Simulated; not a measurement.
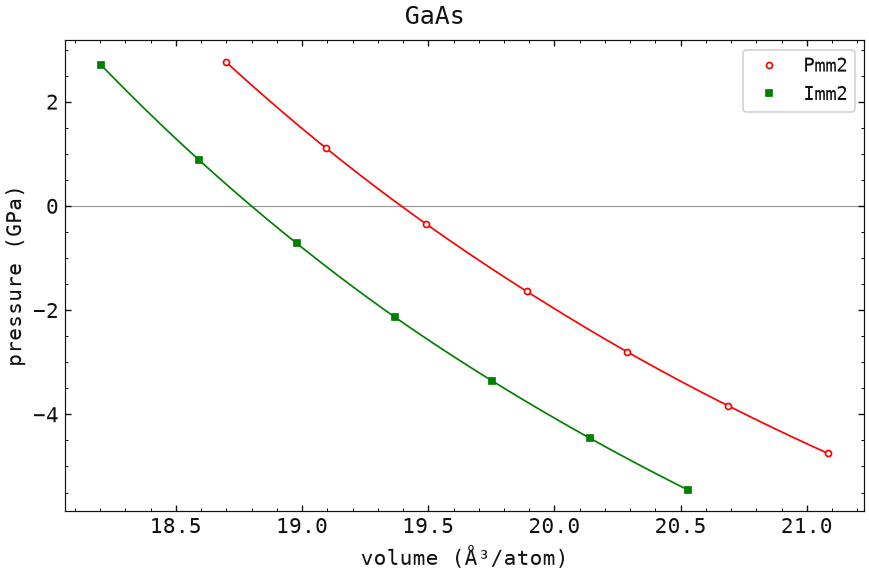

How it was computed, with an electronic-structure code: plane-wave DFT, no spin polarisation; energies at scaled volumes of the given cell, shape and fractions fixed, counted from the fit's minimum, third-order Birch-Murnaghan fit. Level: HSE06.

| setting | value |
| --- | --- |
| occupations | Fermi–Dirac |
| smearing width | 0.05 eV |
| potentials | built-in PAW |
| wave cutoff | 420 eV |
| density cutoff | 1680 eV |

Figure. Pressure against volume, with one curve for each structure, for GaAs.

Settings that differ: Pmm2: k mesh 6×4×6; Imm2: k mesh 6×6×6.

The fitted equilibrium volumes, smallest first, are Imm2 18.802, Pmm2 19.397 Å³/atom. The fitted bulk moduli, smallest first, are Pmm2 68.8, Imm2 77.1 GPa. For Pmm2, the pressure falls from 2.77 GPa at volume 18.70 Å³/atom to −4.75 GPa at 21.08 Å³/atom, and changes sign near 19.40 Å³/atom. For Imm2, the pressure falls from 2.70 GPa at volume 18.20 Å³/atom to −5.45 GPa at 20.53 Å³/atom, and changes sign near 18.81 Å³/atom.

Note: the atomic fractions, and in a volume scan the shape, are frozen while scaling, which makes layered, chain and framework solids too stiff.

Cost: of two timed runs behind this (HSE06 equation of state; inputs of 2 atoms), the shorter took 3.2 min of wall time and the longer 3.5 min, on 2 threads of AMD EPYC 7R13 (Zen 3). The hosts were shared, so the times are rough. The program was a development build.
